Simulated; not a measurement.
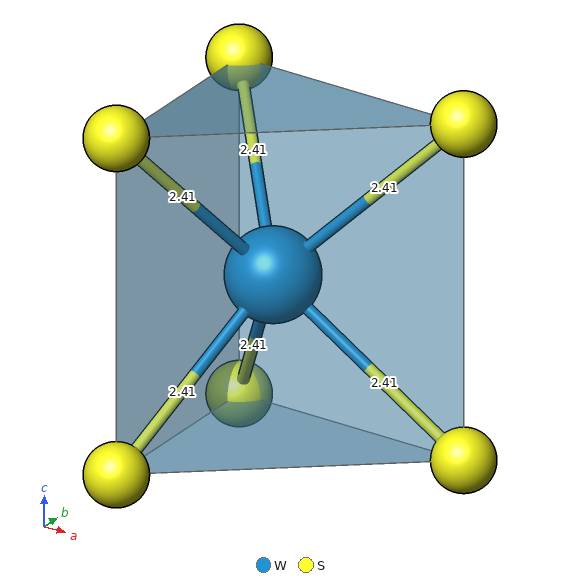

The WS6 unit about W in WS2. Source: a calculation's input that goes back to an entry of the Crystallography Open Database (an earlier step may have relaxed or displaced it).

WS2, space group R3m:H (No. 160), a = 3.172 Å, b = 3.172 Å, c = 18.712 Å, α = 90.00°, β = 90.00°, γ = 120.00°

```
site  Wyckoff       x       y       z
   W       3a  0.6667  0.3333  0.3327
  S1       3a  0.6667  0.3333  0.0828
  S2       3a  0.3333  0.6667  0.2492
```

Question: Give the distortion indices.

Answer: It is closest to the trigonal prism.

```
                                 measure     value
                        mean bond length   2.407 Å
     bond-length distortion index (Baur)     0.000
   effective coordination number (Hoppe)      6.00
shape measure against the trigonal prism      0.01
    shape measure against the octahedron     16.70
     centre off the ligands' centroid by    0.00 Å
                       polyhedral volume  13.61 Å³
```

Time and hardware: the HSE06 single point behind this (3 atoms in its input) took 8.1 s (wall time) on 4 threads of Intel Xeon 6975P-C (Granite Rapids). The host was shared, so the time is rough. The program was a development build.
